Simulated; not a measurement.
# Calculations on SnS and related structures

## 1. Relaxation

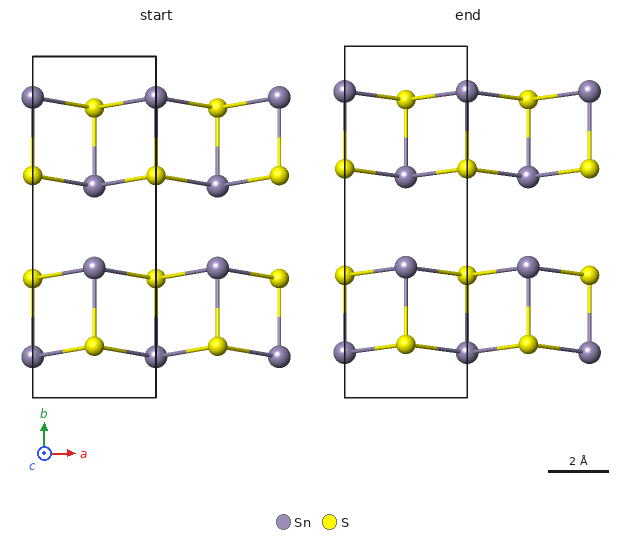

The structure of crystalline SnS (set up in Cmcm) before (left) and after (right) a relaxation, at one scale.

The picture is a ball-and-stick view of the conventional cell (2 times the calculation's cell), repeated 2 × 1 × 1 with one cell outlined, seen along the c axis. Lengths and directions refer to the drawn axes.

All numbers below come from DFT PBE, scalar-relativistic, plane waves, PAW.

Input
```yaml
crystal:
  lattice:
    - [2.074, -5.74, 0.0]
    - [2.074, 5.74, 0.0]
    - [0.0, 0.0, 4.177]
  atoms:
    - { symbol: Sn, position: [0.88, 0.12, 0.25] }
    - { symbol: Sn, position: [0.12, 0.88, 0.75] }
    - { symbol: S, position: [0.651, 0.349, 0.25] }
    - { symbol: S, position: [0.349, 0.651, 0.75] }
basis:
  ecutwfc: 420
kpoints:
  mp_grid: { grid: [8, 8, 8] }
hamiltonian:
  xc: pbe
scf:
  occupations: { method: gaussian, width: 0.02 }
output:
  forces: true
  stress: true
  eigenvalues: true
  write_density: true
  write_potential: true
  elf: true
  volumetric_format: npy
relax:
  adjacent_minimum: "off"
  f_tol: 0.005
  max_steps: 80
  cell: { stress_tol: 0.05 }
```

Launched with:
```bash
dft run input.yaml --threads 1 --pin off --max-ram 2560MiB --backend cpu --events-out ev --progress --plain --runs-dir out
```

What changed between the two?

The energy falls by 49.1 meV per cell of the calculation in 4 accepted moves (5 points after the start). Largest force component: 0.42 eV/Å at the start, 0.0019 eV/Å at the end. The pressure goes from −1.38 to 0.00 GPa. At 1 point the geometry stayed and the basis and grid were re-selected for the new cell (energy shift of 0.2 meV per cell of the calculation at most each time). The largest moves relative to the cell, 0.098 Å, are those of Sn1 and Sn2. Sn1 goes along +b. By element the largest moves are Sn 0.098 Å, S 0.008 Å. The drawn cell changes as follows: a 4.148 → 4.118 Å (−0.7 %), b 11.480 → 11.820 Å (+3.0 %), c 4.177 → 4.119 Å (−1.4 %); the volume changes by +0.8 %. Near-neighbour distances that change, for instance: Sn1–S4 2.965 → 2.925 Å, Sn1–S3 2.629 → 2.600 Å. Among the angles between lasting bonds that change: S4–Sn1–S4 166.2° → 169.2°, Sn1–S4–Sn1 166.2° → 169.2°. The space group stays Cmcm (No. 63). Cost: 95 s on 1 thread of Arm Neoverse V2 (shared host), peak memory 0.52 GiB.

## 2. Relaxation

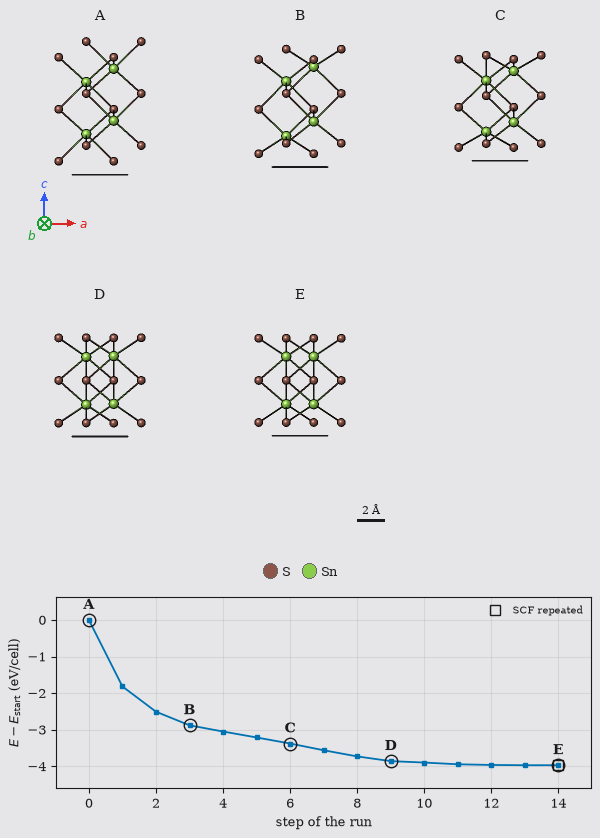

Frames of a relaxation of a slab of composition Sn₂S₃ (cut from the Cmcm phase), marked on the history of the run. A ball-and-stick model of the cell of the calculation, outlined in the plane, without the vacuum, seen along the b axis.

Case: (1 1 0) slab, atoms relaxed. The slab is the (1 1 0) face of SnS.

Method: DFT PBE, scalar-relativistic, plane waves, PAW.

Input file:
```yaml
crystal:
  lattice:
    - [4.1190738613, 0.0, 0.0]
    - [0.0, 6.258259809, 0.0]
    - [0.0, 0.0, 23.9577123889]
  atoms:
    - { symbol: S, position: [0.75, 0.6211734473, 0.3130515918] }
    - { symbol: S, position: [0.25, 0.1623209668, 0.3623034466] }
    - { symbol: Sn, position: [0.25, 0.5546505402, 0.3980108248] }
    - { symbol: Sn, position: [0.75, 0.0123382879, 0.4396666944] }
    - { symbol: S, position: [0.75, 0.4046678614, 0.4753740726] }
    - { symbol: S, position: [0.25, 0.9458153808, 0.5246259274] }
    - { symbol: Sn, position: [0.25, 0.3381449543, 0.5603333056] }
    - { symbol: Sn, position: [0.75, 0.795832702, 0.6019891752] }
    - { symbol: S, position: [0.75, 0.1881622754, 0.6376965534] }
    - { symbol: S, position: [0.25, 0.7293097949, 0.6869484082] }
basis:
  ecutwfc: 420
kpoints:
  mp_grid: { grid: [9, 6, 1] }
hamiltonian:
  xc: pbe
scf:
  occupations: { method: gaussian, width: 0.05 }
output:
  forces: true
  eigenvalues: true
  write_density: true
  write_potential: true
  elf: true
  volumetric_format: npy
relax:
  adjacent_minimum: "off"
  f_tol: 0.02
  max_steps: 60
efield:
  axis: 3
  dipole_correction: true
  ramp_width: 0.04
```

Run as
```bash
dft run input.yaml --threads 1 --pin off --max-ram 2560MiB --backend cpu --events-out ev --progress --plain --runs-dir out
```

**Describe the path.**

The largest moves relative to the layer's centre, 1.58 Å, are those of S1 and S10. S10 goes at 32° to the normal (−c side). By element the largest moves are S 1.58 Å, Sn 0.72 Å. The cell stays as it was. Near-neighbour distances that change, for instance: S1–Sn4 3.898 → 2.556 Å, S5–Sn8 3.898 → 2.699 Å, S1–Sn3 2.925 → 2.655 Å, S6–Sn7 2.600 → 2.699 Å. New near contacts form, among them: S1–Sn4 (3.90 → 2.56 Å), S5–Sn8 (3.90 → 2.70 Å), Sn3–S6 (3.90 → 2.70 Å), Sn7–S10 (3.90 → 2.56 Å). Among the angles between lasting bonds that change: S10–Sn8–S10 89.5° → 101.7°, Sn8–S10–Sn8 89.5° → 101.7°, Sn7–S6–Sn8 95.4° → 83.2°. Over 13 accepted moves (14 points after the start) the energy falls by 3.969 eV per cell of the calculation. The largest force component goes from 2 to 0.011 eV/Å. 1 step only repeated the SCF at the same geometry. Energy changes below include the shifts from bases selected anew. From step 0 to 3: S atoms move most (0.57 Å), energy −2.878 eV per cell of the calculation. From step 3 to 6: S atoms move most (0.59 Å), energy −0.498 eV per cell of the calculation. From step 6 to 9: Sn atoms move most (0.57 Å), energy −0.481 eV per cell of the calculation. From step 9 to 14: S atoms move most (0.27 Å), energy −0.112 eV per cell of the calculation.

```
step  E − E(0), meV/atom  largest force component, eV/Å                         note
   0                0.00                         2.0407                             
   1             -181.66                         1.6032                             
   2             -250.61                         0.5755                             
   3             -287.80                         0.2819                             
   4             -304.78                         0.2722                             
   5             -321.04                         0.2435                             
   6             -337.58                         0.2650                             
   7             -355.97                         0.2098                             
   8             -372.80                         0.2369                             
   9             -385.70                         0.2560                             
  10             -389.58                         0.2505                             
  11             -394.27                         0.2214                             
  12             -396.14                         0.1212                             
  13             -396.89                         0.0106                             
  14             -396.89                         0.0107  same geometry, SCF repeated
```

## 3. A change

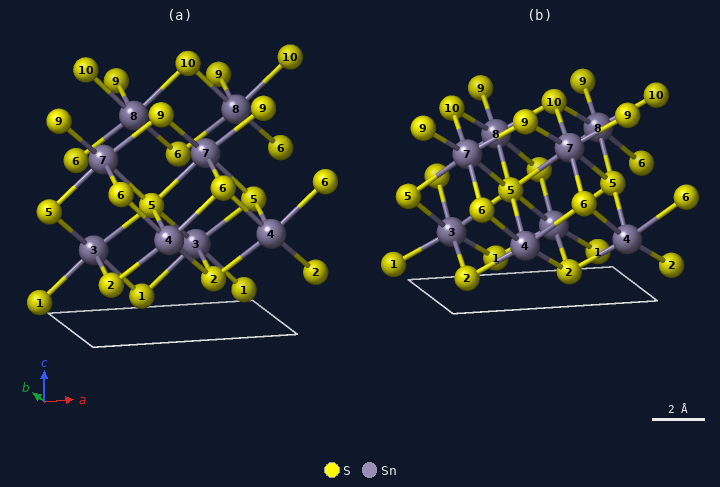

Left: a (1 1 0) slab of SnS as cut from the relaxed bulk. Right: the same structure after one change, at the same scale. The picture is a ball-and-stick view of the 2 × 1 repeat of the cell, outlined in the plane, without the vacuum, seen slightly off an axis.

Theory: DFT PBE, scalar-relativistic, plane waves, PAW. (plane-wave cutoff 420 eV; occupations gaussian; no spin polarisation) The k-mesh is chosen for each cell (10×10×10, 9×6×1). Smearing widths differ between the runs.

The atoms of the slab are relaxed at the bulk's in-plane cell.

### What does the change do?

The slab isn't stoichiometric; relaxing it gains 1.236 J/m². The top spacing, between the S and S planes, goes from 1.18 to 0.00 Å (−100.1 %), the bottom one (S to S) from 1.18 to 0.00 Å (−100.1 %). The work function of the top face goes from 6.71 to 5.21 eV. The cell stays as it was. The largest moves relative to the layer's centre, 1.58 Å, are those of S1 and S10. S10 goes at 32° to the normal (−c side). By element the largest moves are S 1.58 Å, Sn 0.72 Å. Near-neighbour distances before and after: S–Sn 3.898 → 2.556 to 2.699 Å, S–Sn 2.925 → 2.655 to 2.938 Å, S–Sn 2.600 → 2.557 to 2.699 Å. New contacts form: S1–Sn4 (3.90 → 2.56 Å), S5–Sn8 (3.90 → 2.70 Å), Sn3–S6 (3.90 → 2.70 Å).
